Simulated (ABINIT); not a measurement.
System: HgTe, space group P3_121 (No. 152), 6 atoms in the cell.

```cif
data_structure
_symmetry_space_group_name_H-M 'P3_121'
_symmetry_Int_Tables_number 152
_cell_length_a 4.6554
_cell_length_b 4.6554
_cell_length_c 10.4232
_cell_angle_alpha 90.000
_cell_angle_beta 90.000
_cell_angle_gamma 120.000
_cell_volume 195.64
loop_
_atom_site_label
_atom_site_type_symbol
_atom_site_symmetry_multiplicity
_atom_site_Wyckoff_symbol
_atom_site_fract_x
_atom_site_fract_y
_atom_site_fract_z
_atom_site_occupancy
Hg1 Hg 3 a 0.68386 0.00000 0.33333 1
Te1 Te 3 b 0.51443 0.00000 0.83333 1
```

Level of theory: TB-mBJ, JTH PAW LDA v2.0, no spin polarisation, no spin-orbit coupling, 5×5×2 k mesh, 626 eV cutoff; code ABINIT 10.8.3 (patched build).

Predict the main features of the band structure. The path is Γ–M–K–Γ–A–L–H–A.

The bands leave a gap. The gap along this path is 0.92 eV and indirect, from the valence-band top at A to the conduction-band bottom at Γ; the smallest direct gap is 1.09 eV, between Γ and M. The top valence level at A is a single band, not degenerate (spin aside). The top valence band spans 1.0 eV and the lowest conduction band 1.2 eV. The direct gaps are 2.05 eV at L, 2.29 eV at K and 2.79 eV at H.

The constant c of TB-mBJ comes from the pseudo density here, which moves gaps by up to 0.3 eV between sets of potentials. The PAW data sets were made with another functional. Spin-orbit coupling is left out, which matters for Hg and Te. The usual form of HgTe is zincblende.

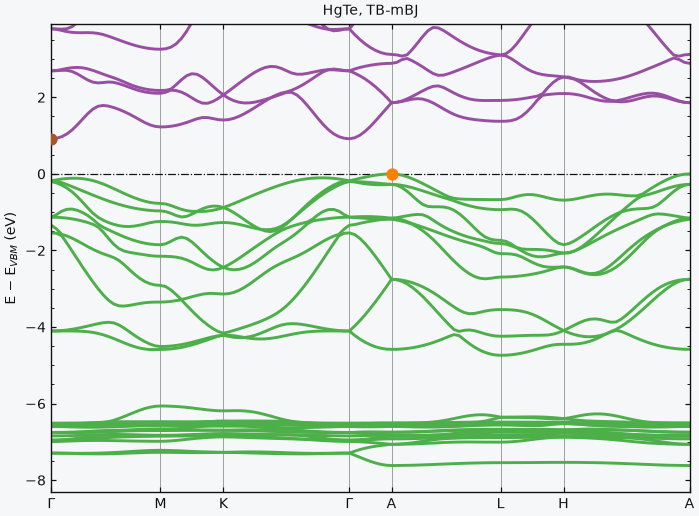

Band structure. Energies are counted from the top of the valence band. The path runs straight from each named point to the next.

The TB-mBJ band structure behind this (6 atoms in its input) took 21 min (wall time) on 4 MPI ranks of Arm Neoverse V2. The command was `mpirun --bind-to none -np 4 abinit run.abi > log 2>&1`. The host was shared with other jobs, which can slow a run.
